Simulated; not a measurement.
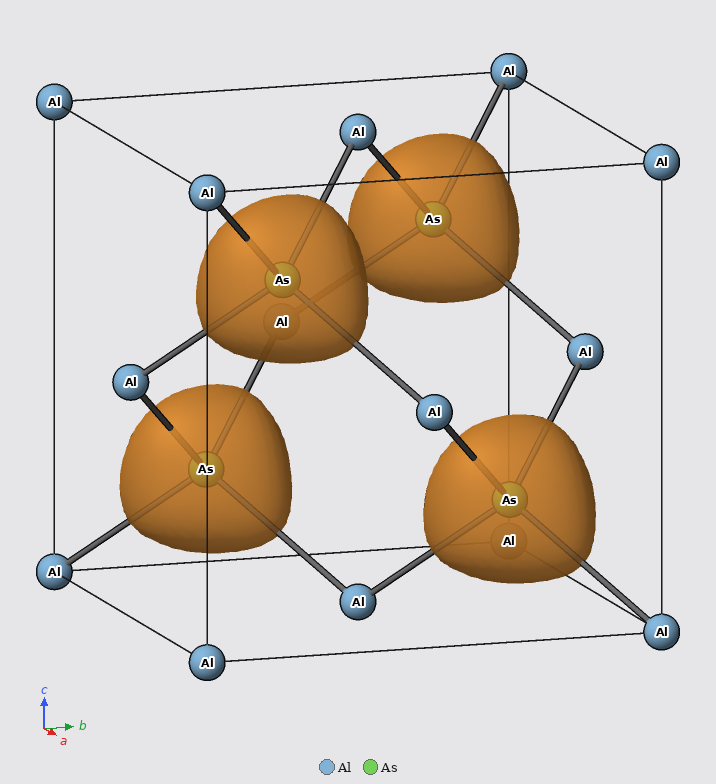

Figure 1: AlAs. Isosurface of the valence electron density at 0.5 e/Å³ (orange), seen slightly off an axis. Sticks mark near contacts.

Space group F-43m.

Theory: DFT PBEsol, scalar-relativistic, plane waves, PAW.

Core electrons are frozen (PAW), and the valence fields are smoothed inside the atomic spheres.

How is the density connected at this value?

At this value the density breaks into separate islands; it holds about 70 % of the electrons treated as valence. It bridges none of the near contacts. It is pinched off along the shortest Al–As (2.46 Å) contacts. On the grid the lowest density along these lines, outside the cores, is 0.36 e/Å³ (Al–As, 2.46 Å).

Does the calculation give a band gap?

It is gapped, with a Kohn–Sham gap of 1.3 eV on the k-point mesh (the band edges may lie off the mesh, which would make the gap smaller).

A run of the PBEsol single point behind this (2 atoms in its input) took 6.4 s of wall time on one thread of Arm Neoverse V1, with a peak memory of 0.29 GiB. The host was shared, and the program was a development build.
